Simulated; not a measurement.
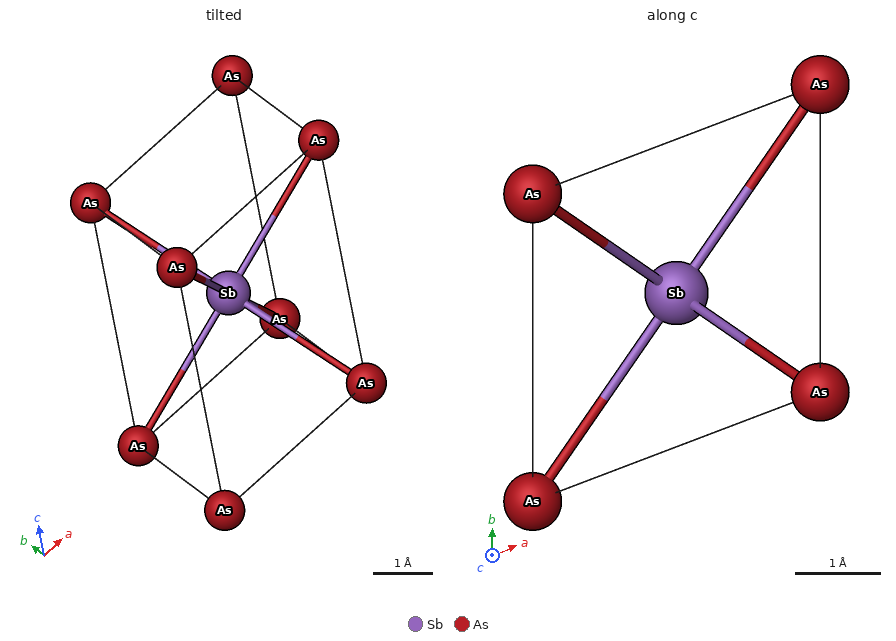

View slightly off an axis and along the c axis, drawn as a ball-and-stick model. The simulation cell is outlined; an atom on or near a face, edge or corner is repeated at each equivalent position.

This input was run:
```yaml
crystal:
  lattice:
    - [2.0731313263, 1.1969229293, 3.66651495]
    - [-2.0731313263, 1.1969229293, 3.66651495]
    - [0.0, -2.3938458587, 3.66651495]
  atoms:
    - { symbol: Sb, position: [0.5, 0.5, 0.5] }
    - { symbol: As, position: [0.0, 0.0, 0.0] }
basis:
  ecutwfc: 500
kpoints:
  mp_grid: { grid: [12, 12, 12] }
hamiltonian:
  xc: r2scan
scf:
  occupations: { method: gaussian, width: 0.15 }
output:
  forces: true
  stress: true
  eigenvalues: true
  write_density: true
  write_potential: true
  elf: true
  volumetric_format: npy
```
Run as:
```sh
dft run input.yaml --threads 1 --pin off --max-ram 2560MiB --backend cpu --events-out ev --progress --plain --runs-dir out
```

Computational set-up: unnamed code, DFT r2SCAN, scalar-relativistic, plane waves, PAW, a 500 eV plane-wave basis, Brillouin-zone sampling on a 12×12×12 mesh, Gaussian smearing of 0.15 eV, no spin polarisation.

### Classify it as metallic or gapped, with the value.

A metal: bands cross the Fermi level.

### What is the pressure at this volume?

The computed pressure is -6.4 GPa (stretched: it would shrink). The stress isn't hydrostatic: its largest component is 8.9 GPa in size.

Origin of the cell: a structure as deposited in the Crystallography Open Database. The cell was then strained or its atoms displaced on purpose. A calculation with the program used it as input.

At this level of theory the run's own cell isn't at rest (stretched, at -6 GPa), so its distances can differ from those at equilibrium, the more so the softer the solid.

Cost: the r2SCAN single point behind this (2 atoms in its input) needed 33 s (wall time) on one thread of Arm Neoverse V1, with a peak memory of 0.61 GiB. The host was shared, and the program was a development build.
